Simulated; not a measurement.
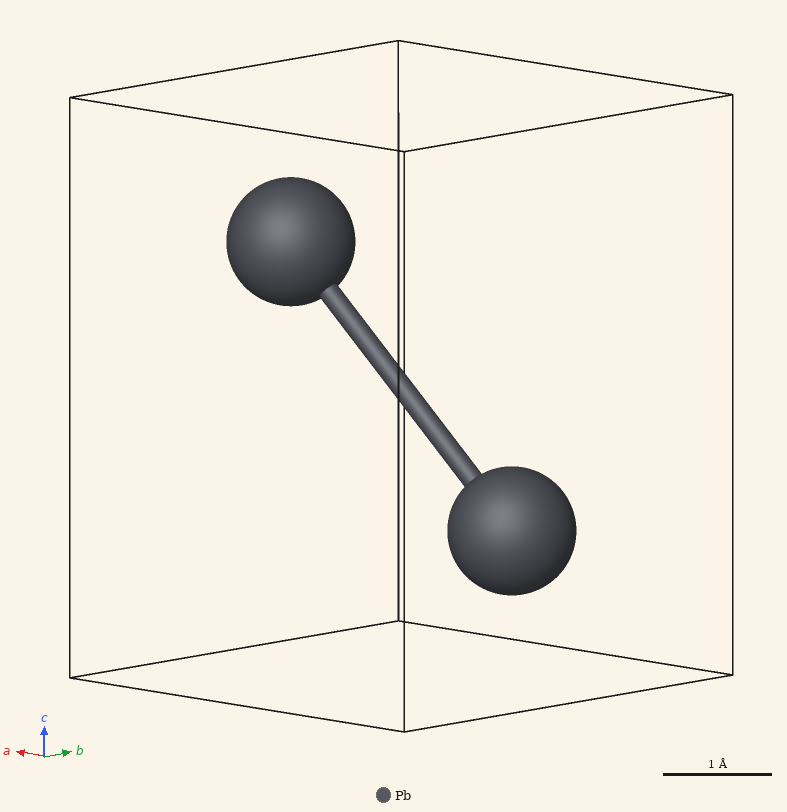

A ball-and-stick rendering, viewed from a general direction. One conventional unit cell is outlined, and atoms on its boundary appear in each equivalent place.

A stick is drawn for Pb–Pb up to 3.56 Å (cut-off distances).

> What is the number of atoms per cell?

2 (lead), counting shared atoms by their share.

> Which of the Bravais lattices applies?

Primitive hexagonal.

> Name the space group.

P6_3/mmc (No. 194), with Pb on 2c.

> Name the structure type.

Hexagonal close-packed (Mg type).

The structure comes from a structure as deposited in the Crystallography Open Database. The geometry was optimised with the program, DFT, r2SCAN, PAW with the program's default frozen-core files, scalar-relativistic.

Run time: the run behind this (2 atoms in its input) took 2.3 min (wall time) on one thread of Arm Neoverse V2. The host was shared with other jobs. The program was a development build.
